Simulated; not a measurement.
# RuN: from the listed structure to its properties, part 2 of 4

Aim: for RuN, find the equilibrium cell, compute bands, density of states and charges and repeat the electronic structure at other levels of theory.

DFT PBE, scalar-relativistic, plane waves, PAW. Earlier steps stand in the parts before. Steps at another level of theory say so in their titles or inputs.

## (4) Electronic structure at the relaxed geometry

The input, input.yaml:

```yaml
crystal:
  lattice:
    - [0.0, 2.2735995991, 2.2735995991]
    - [2.2735995991, 0.0, 2.2735995991]
    - [2.2735995991, 2.2735995991, 0.0]
  atoms:
    - { symbol: Ru, position: [0.0, 0.0, 0.0] }
    - { symbol: "N", position: [0.75, 0.75, 0.75] }
basis:
  ecutwfc: 420
kpoints:
  mp_grid: { grid: [16, 16, 16] }
  band_path:
    path:
      - [[0.0, 0.0, 0.0], [-0.5, -0.5, 0.0], [-0.375, -0.375, 0.25]]
      - [[-0.375, 0.0, 0.375], [0.0, 0.0, 0.0], [0.0, 0.0, 0.5], [-0.5, -0.25, 0.25], [-0.5, -0.5, 0.0]]
    npoints: 14
hamiltonian:
  xc: pbe
scf:
  occupations: { method: gaussian, width: 0.1 }
  n_extra_bands: 6
output:
  forces: true
  stress: true
  eigenvalues: true
  populations: true
  dos: { projected: true, de: 0.02, nscf_kmesh: { grid: [24, 24, 24] } }
  bader: true
  write_density: true
  write_potential: true
  elf: true
  volumetric_format: npy
```

Run with:

```bash
$ dft run input.yaml --threads 1 --pin off --max-ram 2560MiB --backend cpu --events-out ev --progress --plain --runs-dir out
```

The log of the run:

```text
Warning: RAYON_NUM_THREADS=1 ignored (pool sized by the plan → 1); use --threads N
scf.n_extra_bands = 6 over 11 filled bands (N_el = 21.0): the run solves 17 bands
Engine: dft, aarch64-unknown-linux-gnu
Pseudopotentials: kind: paw
Pseudopotential: Ru, paw, valence charge 16, recommended cutoff 420 eV (normal), Ru.paw
Pseudopotential: N, paw, valence charge 5, recommended cutoff 420 eV (normal), N.paw
Functional definition: PBE
  parameter kappa = 0.804
  parameter beta = 0.06672455060314922
  exchange = pbe_x(kappa = kappa, mu = beta*pi^2/3)
  correlation = pbe_c(beta = beta)
Crystal: 2 atoms, lattice volume = 23.506 Å³
Basis set: ecut = 420 eV, 459 PW (Γ), exchange–correlation on 48×48×48 points (8 copies of the dense FFT grid, shifted against one another)
Bands: 17, of which v1, the nominal top of the filled ones, is band 11 counted from 1 (10 counted from 0)
Symmetry: 24 space group operations
Space group: F-43m (ITA 216), of the structure as read, at distance tolerance 2.9e-5 Å
k-points: 145 of 4096 (time reversal used)
Non-local potential: Ru, projectors of the file, l = 0: 3, l = 1: 2, l = 2: 2, l = 3: 1
Non-local potential: N, projectors of the file, l = 0: 2, l = 1: 2, l = 2: 1
PAW form: soft (Blöchl's): semilocal exchange-correlation on the pseudo side does not see the compensation charge
PAW one-centre angular grid: Ru, 590 points (default); XC on 64 Gauss nodes
PAW one-centre angular grid: N, 110 points (default); XC on 64 Gauss nodes
Initial density: superposition of atomic densities (neutral atoms: chi_scale 0, normalization atom), corrected by the library's trained network
Initial wavefunctions: pseudopotential atomic-orbital guess
Functional: x = pbe(κ = 0.804, μ = 0.2195149727645171), c = pbe(β = 0.06672455060314922)
SCF iter   1: F=—  HF=-6262.171638 eV  |F-HF|=—  |Δ(HF+E_count)|=         —  Δρ=7.93e-3  dr2=1.22e-2  ethr=1.77e-3  ⟨swp⟩=5.1  Hψ=13604  notcnv=0
preconditioner: auto → none  [metal: Δε(μ)=0.024 eV  Ē_g=13.963 eV  σ=0.100 eV  W_gap=0.13  n_scr=8 (ndim 8)  ℏωp=27.6 eV  f_vac=0.008  D(μ)=1.28/eV (n_scr^D=14)  sad-step TF]
SCF iter   2: F=—  HF=-6262.171583 eV  |F-HF|=—  |Δ(HF+E_count)|=   5.52e-5  Δρ=5.14e-3  dr2=5.80e-3  ethr=5.82e-5  ⟨swp⟩=1.8  Hψ=3785  notcnv=0  defer=1
SCF iter   3: F=—  HF=-6262.171514 eV  |F-HF|=—  |Δ(HF+E_count)|=   6.87e-5  Δρ=7.10e-4  dr2=5.96e-5  ethr=2.76e-5  ⟨swp⟩=2.1  Hψ=3432  notcnv=0  defer=1
SCF iter   4: F=—  HF=-6262.171528 eV  |F-HF|=—  |Δ(HF+E_count)|=   1.38e-5  Δρ=2.08e-4  dr2=8.06e-6  ethr=2.84e-7  ⟨swp⟩=2.1  Hψ=3679  notcnv=0  defer=1
iter 5 did not close the SCF: its close was put off for the readings that it lacked (scf_convergence_deferred on its scf_iter line)
SCF iter   5: F=-6262.171528 eV  HF=-6262.171528 eV  |F-HF|=7.61e-8  |Δ(HF+E_count)|=   3.25e-7  Δρ=2.75e-5  dr2=7.02e-8  ethr=3.84e-8  ⟨swp⟩=3.0  Hψ=3694  notcnv=0  defer=1
SCF iter   6: F=-6262.171528 eV  HF=-6262.171528 eV  |F-HF|=8.44e-10  |Δ(HF+E_count)|=   9.54e-8  Δρ=3.71e-6  dr2=1.02e-9  ethr=3.34e-10  ⟨swp⟩=8.8  Hψ=15059  notcnv=0
SCF 1 converged in 6 iterations: F = -6262.171528 eV  dr2 = 1.02e-9
NSCF: frozen V_eff on 86 k-points
NSCF: frozen V_eff on 413 k-points
SCF converged after 6 iterations
Free energy (F): -6262.171528 eV
Harris-Foulkes:  -6262.171528 eV  (|F-HF|=8.44e-10)
Internal energy: -6262.165076 eV  (E = F + TS)
E sigma→0 (E₀):  -6262.168302 eV
Entropy (-TS):   -0.006452 eV (-3.226 meV/atom)
Fermi energy:    16.424448 eV
--- Per-component energies (eV) ---
  E_band       = -137.444716
  E_kinetic    = 643.342584
  E_local      = -1815.088419  (includes V_loc(G=0)·N_el)
  E_nonlocal   = 391.088258
  E_hartree    = 598.986208
  E_xc         = -249.027012
  E_vxc        = -313.474601  (∫ρ·V_xc dr)
  E_paw        = -3588.399682  (= ΣΔE_a)
  E_vpaw       = -241.284421  (= ΣTr[D̂ρ^β])
  E_aug_tail   = -0.000101  (compensation charges beyond the density's cutoff)
  E_ewald      = -2243.066913
  E_smearing   = -0.006452  (= −TS)
  E_closure    = 0.000000  (closes the sum)
  Σ components = -6262.171528   (vs F -6262.171528, Δ=0.00e0)
--- Forces (eV/Å), atoms counted from 1 ---
  atom   1  Ru    -0.00000000     0.00000000     0.00000000
  atom   2  N     -0.00000000    -0.00000000    -0.00000000
  max |Σ_I F_I| component: 2.78e-16 eV/Å
--- Stress (GPa, compression-positive) ---
       -0.034764       0.000000       0.000000
       -0.000000      -0.034764      -0.000000
        0.000000      -0.000000      -0.034764
  P = ⅓ Tr σ = -0.0348 GPa (-0.348 kbar)
--- Band table (eV; the first three rows and the last of 145) ---
  k-point 0: bands = ["-56.7554", "-26.7160", "-26.7160", "-26.7160", "-0.3636", "9.4205", "9.4205", "9.4205", "14.7938", "14.7938", "17.7152", "20.8319", "20.8319", "20.8319", "31.2121", "31.2121", "31.2121"]
  k-point 1: bands = ["-56.7547", "-26.7245", "-26.7172", "-26.7172", "-0.3236", "9.3848", "9.4526", "9.4526", "14.7700", "14.7700", "17.8866", "20.7077", "20.8197", "20.8197", "30.5786", "31.2767", "31.2767"]
  k-point 2: bands = ["-56.7526", "-26.7486", "-26.7208", "-26.7208", "-0.2107", "9.3071", "9.5425", "9.5425", "14.7158", "14.7158", "18.3258", "20.3963", "20.7638", "20.7638", "29.2666", "31.4586", "31.4586"]
  k-point 144: bands = ["-56.7295", "-26.8853", "-26.8423", "-26.7973", "0.8774", "9.4999", "10.8773", "11.6485", "13.6909", "14.6427", "16.1118", "17.3329", "18.9200", "26.4634", "27.8647", "29.0520", "29.1971"]
--- Löwdin populations: 2 sites ---
  site symbol       q [e]
     0     Ru     15.3640
     1      N      5.5313
  spilling = 0.004985 (of n_electrons = 21.000000)
--- Bader charges: 2 sites ---
  site symbol  charge [e]  shift [e]
     0     Ru      0.9801     0.0022
     1      N     -0.9801     0.0022
  estimated error of the sums over rays = 3.4e-4 e
```

Run time: 37 s. Hardware: 1 thread of Arm Neoverse V1, shared host; peak memory 0.35 GiB.

Per atom:

```tsv
atom	Löwdin electrons	Bader charge (e)	Bader volume (Å³)
Ru1	15.36	+0.98	14.1
N2	5.53	-0.98	9.4
```

From bands.tsv, the levels nearest the Fermi level at the path's corners, in eV from the Fermi level:

| point | band 7 | band 8 | band 9 | band 10 | band 11 | band 12 | band 13 | band 14 |
| --- | --- | --- | --- | --- | --- | --- | --- | --- |
| Γ | -7.00 | -7.00 | -1.63 | -1.63 | 1.29 | 4.41 | 4.41 | 4.41 |
| X | -4.70 | -4.70 | -2.71 | -0.64 | 0.28 | 0.70 | 0.70 | 8.94 |
| U | -5.24 | -4.78 | -3.18 | -1.27 | -0.22 | 1.50 | 1.82 | 9.49 |
| K | -5.24 | -4.78 | -3.18 | -1.27 | -0.22 | 1.50 | 1.82 | 9.49 |
| Γ | -7.00 | -7.00 | -1.63 | -1.63 | 1.29 | 4.41 | 4.41 | 4.41 |
| L | -6.34 | -6.34 | -1.13 | -1.13 | -0.72 | 2.63 | 2.63 | 6.44 |
| W | -5.55 | -4.78 | -2.73 | -1.78 | -0.31 | 0.91 | 2.50 | 10.04 |
| X | -4.70 | -4.70 | -2.71 | -0.64 | 0.28 | 0.70 | 0.70 | 8.94 |

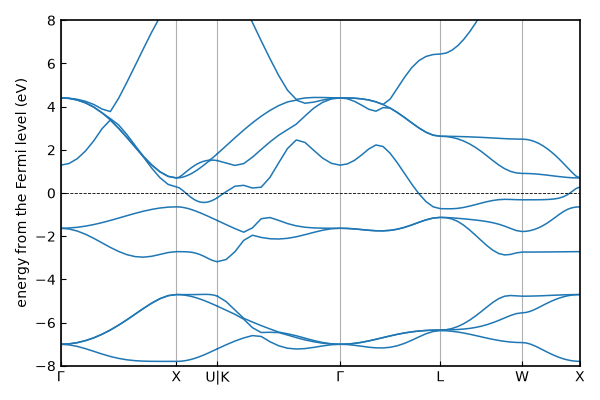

Bands along the path. Deeper bands lie below the window drawn.

States per cell in windows of 1 eV, from dos.tsv and pdos.tsv (zero at the Fermi level):

```
from  to  total  Ru 4d  N 2p
  -7  -6   2.75   1.16  1.50
  -6  -5   1.68   0.55  1.06
  -5  -4   0.44   0.10  0.32
  -4  -3   0.04   0.03  0.00
  -3  -2   1.44   1.25  0.11
  -2  -1   2.28   2.16  0.09
  -1   0   1.25   0.97  0.19
   0   1   0.64   0.39  0.19
   1   2   1.29   0.80  0.31
   2   3   1.90   1.01  0.68
   3   4   0.98   0.50  0.40
   4   5   0.46   0.17  0.18
   5   6   0.21   0.02  0.02
```

Below -7 eV lie 11 or so more states.

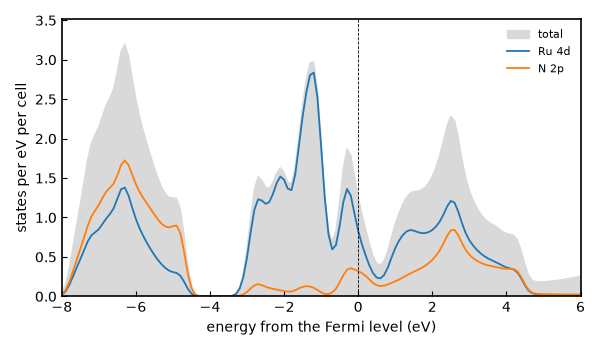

Total and projected density of states, smoothed over about 0.40 eV.

Axes a, b and c in the maps are those of this run's conventional cell (a, b, c = 4.547, 4.547, 4.547 Å).

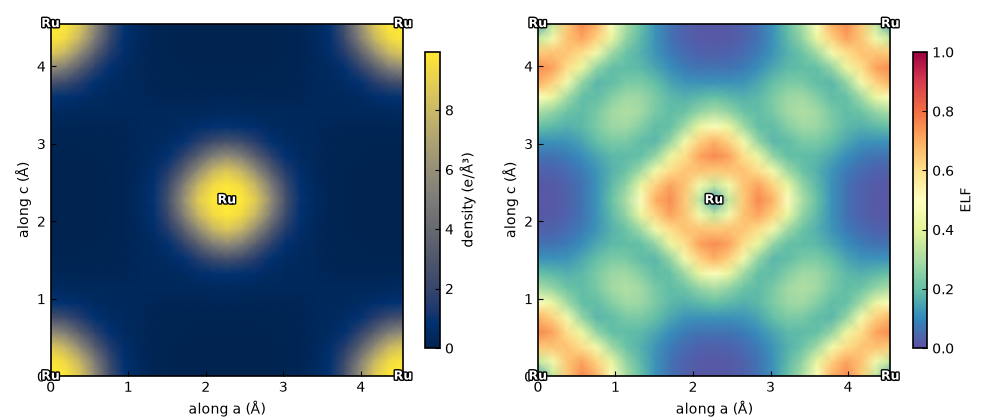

Density (left) and ELF (right) in a lattice plane of the grid's cell (edges 4.55 and 4.55 Å, at 0.000 of the third edge), which holds Ru. Only atoms in the plane are labelled. Both are smooth fields of the valence electrons: close to the nuclei they are not physical.

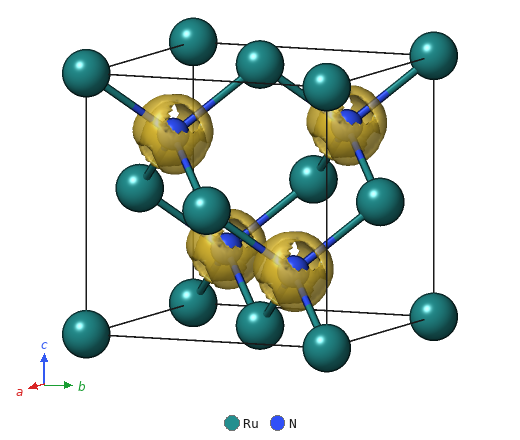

Surface of ELF = 0.77, drawn in one cell.

The highest ELF values outside the cores: 0.83 in the shell around N, 0.6 Å from N.

[end of part 2 of 4]
